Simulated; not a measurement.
System: CuO, space group C2/c (No. 15).

Structure:
```
CELL_PARAMETERS angstrom
2.34185 -1.71130 0.00000
2.34185 1.71130 0.00000
-0.85003 0.00000 5.05787
ATOMIC_POSITIONS crystal
Cu 0.50000 0.00000 0.50000
Cu 0.00000 0.50000 0.00000
O 0.41840 0.58160 0.75000
O 0.58160 0.41840 0.25000
```

Method: plane-wave DFT, no spin polarisation; energies at scaled volumes of the given cell, shape and fractions fixed, counted from the fit's minimum, third-order Birch-Murnaghan fit. Level: revPBE with D3(BJ).

- k mesh: 10×10×5
- occupations: Fermi–Dirac
- smearing width: 0.05 eV
- potentials: built-in PAW
- wave cutoff: 420 eV
- density cutoff: 1680 eV

Describe the result: the energy and pressure against volume. The volume takes the values 9.53, 9.73, 9.93, 10.13, 10.34, 10.54, 10.74 Å³/atom.

A third-order Birch–Murnaghan fit gives V0 = 10.19 Å³/atom, B0 = 170 GPa and B′ = 4.7. The energy is 25.83 meV/atom at volume 9.53 Å³/atom and 14.50 meV/atom at 10.74 Å³/atom; the lowest computed point is at volume 10.13 Å³/atom (0.15 meV/atom). The pressure falls from 13.34 GPa at volume 9.53 Å³/atom to −7.96 GPa at 10.74 Å³/atom, and changes sign near 10.19 Å³/atom.

```tsv
volume (Å³/atom)	energy (meV/atom)	pressure (GPa)
9.53	25.83	13.34
9.73	11.92	8.71
9.93	3.57	4.58
10.13	0.15	0.90
10.34	1.13	-2.40
10.54	6.06	-5.33
10.74	14.50	-7.96
```

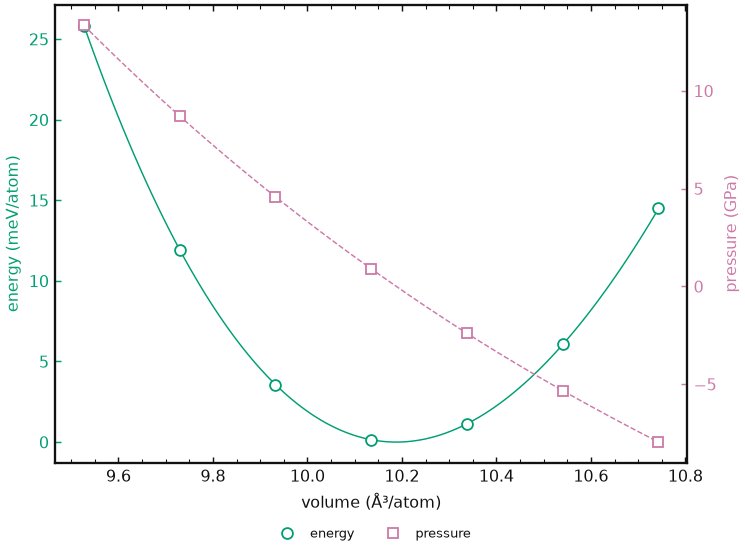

Keep in mind: the functional was run on potentials made for another functional; the atomic fractions, and in a volume scan the shape, are frozen while scaling, which makes layered, chain and framework solids too stiff.

Run time: the revPBE+D3(BJ) equation of state behind this (4 atoms in its input) needed 1.7 min of wall time on 2 threads of Intel Xeon at 2.5 GHz (Skylake/Cascade Lake). The host was shared with other jobs. The program was a development build.
